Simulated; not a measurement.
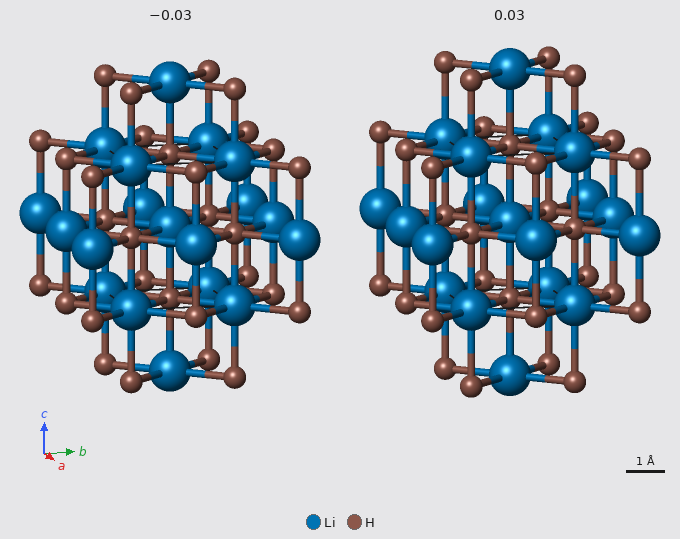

Crystalline LiH (set up in Fm-3m), under strain along c alone (the other axes held, atoms fixed by symmetry), with energies (extrapolated to zero smearing) counted from the relaxed crystal, which is the row at zero; the cubic crystal is set up in a tetragonal cell with a = a(cubic)/√2 and c = a(cubic). The picture shows the first and the last member. A ball-and-stick model of the cell of the calculation, seen slightly off an axis.

Computed with an electronic-structure code: DFT PBEsol, scalar-relativistic, plane waves, PAW. Set-up: plane-wave cutoff 420 eV; k-point mesh 8 × 8 × 6; occupations gaussian; smearing width 0.02 eV; no spin polarisation.

```csv
strain,energy (meV/atom),a (Å),c (Å),band gap (eV)
−0.03,2.19,2.814,3.861,2.40
−0.02,0.95,2.814,3.900,2.51
−0.01,0.23,2.814,3.940,2.62
0.0,0.00,2.814,3.980,2.73
0.01,0.21,2.814,4.020,2.62
0.02,?,?,?,?
0.03,1.82,2.814,4.099,2.42
```

Q: Estimate the missing row from the others, and compare with the calculation.

A: A parabola through three neighbouring rows (0.0, 0.01, 0.03) gives, with Lagrange weights, (−0.3333)(0.00) + (1.0000)(0.21) + (0.3333)(1.82) = 0.82 meV/atom. The calculation gives 0.83 meV/atom (a = 2.814 Å, c = 4.060 Å). The estimate is 0.01 meV/atom too low. For the gap a parabola through the rows 0.0, 0.01, 0.03 gives 2.52 eV, and the calculation 2.52 eV (semilocal gaps, lower than measured ones as a rule). From the first member to the last: H–Li 1.930 → 2.050 Å.

The whole series:

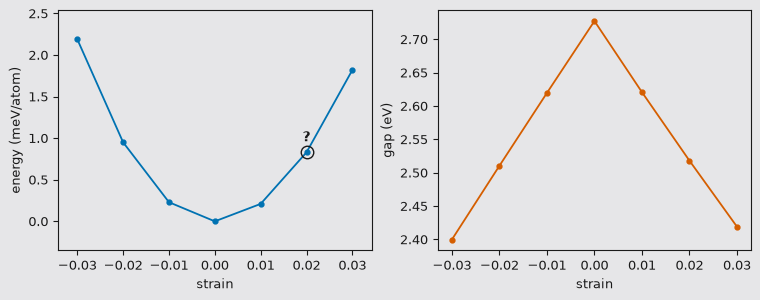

Time and hardware: 7 of the runs behind this (PBEsol single point; inputs of 4 atoms) needed 1.7 to 2.2 s of wall time each (median 1.8 s), on one thread (processor not recorded). Launch command: `dft run input.yaml --threads 1 --pin off --max-ram 1331MiB --backend cpu --events-out ev --progress --plain --runs-dir out`. The program was a development build.
